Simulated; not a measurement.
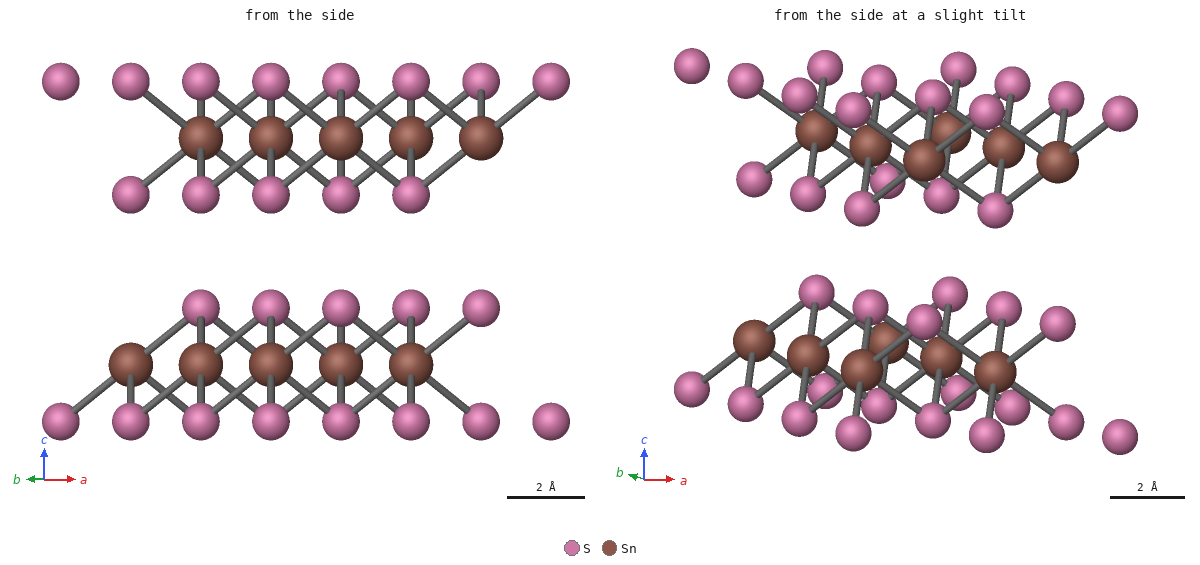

A ball-and-stick picture of a periodic slab, seen from the side and from the side at a slight tilt. The surface normal points up in side views; the vacuum is left out. 2×3 cells are drawn in the plane, with atoms at the edges repeated.

The cell holds 2 Sn, 4 S.

How is each face terminated?

Answer. The top face ends in S, the bottom face in S. The two faces are alike.

What is the thickness of the slab?

Answer. About 9 Å from the lowest to the highest atom.

How are the atomic planes stacked?

Answer. Six planes: S / Sn / S / S / Sn / S.

The model was built from a structure based on an entry of the Materials Project, from which a slab or single sheet was cut. The atoms were relaxed in a fixed cell with the program, DFT PBE+D3(BJ), scalar-relativistic, plane waves, PAW.

Timing: the PBE+D3(BJ) relaxation behind this (6 atoms in its input) took 2 min of wall time on 2 threads of Arm Neoverse V1, with a peak memory of 0.79 GiB. The host was shared, and the program was a development build.
